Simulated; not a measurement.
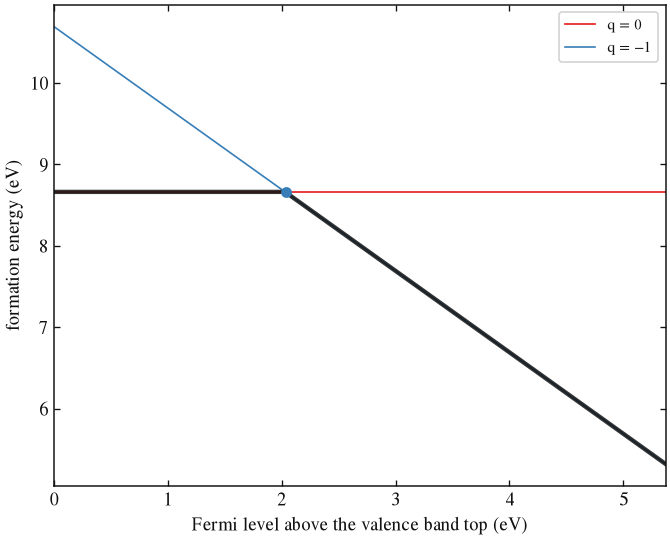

The plot gives the computed formation energy of each charge state against the Fermi level for Bi on Hf in HfSiO₄. The thick line follows the lowest charge state; the axis spans the host's computed gap.

Cell as given: a = 5.528 Å, b = 5.528 Å, c = 5.528 Å, α = 106.93°, β = 106.93°, γ = 114.68°; 12 atoms.

Method: plane-wave DFT with PAW datasets, no spin-orbit coupling: charge states of a defect in a supercell, each relaxed, energies with the Fermi level at the host's valence band top, point-charge and alignment terms added, levels over that top; states with a carrier in a band of the host get no energy and no level, and a charge is named only where none of them lies lower; host gap over the whole zone. Level: PBEsol.

- host atoms in supercell: 36
- wave cutoff: 420 eV
- k mesh: 2×2×2
- k shift: (0, 0, 0) (mesh steps)
- xc grid: 2
- gaussian smearing: 0.02 eV
- start displacement: 0 Å
- electrons started on: no chosen atoms
- host gap: 5.37 eV

> At which Fermi levels does the stable charge change?

The stable charge changes at 2.03 eV (0/−1) above the valence band top.

> Which charge is stable in p-type, intrinsic and n-type conditions?

Of the charges run, the lowest is 0 at the valence band top, −1 at mid-gap and −1 at the conduction band bottom, 5.37 eV higher.

> What is the formation energy at mid-gap?

With the Fermi level at mid-gap the formation energy is 8.0 eV against the elements' standard states.

Caveats: fractional moment from partly filled bands; no random start, atoms held to the supercell's symmetry; small supercell.

Wall-clock times with 36 atoms in the input: PBEsol single point, 3.4 s; PBEsol relaxation (2 runs), 27 to 58 s each. They ran on 8 threads of Arm Neoverse V1. Launch command: `dft run input.yaml --threads 8 --pin off --max-ram 16384MiB --backend cpu --events-out ev --progress --plain --runs-dir out`. The times give a sense of scale, and aren't a controlled comparison. The machines were shared with other jobs. The program was a development build.
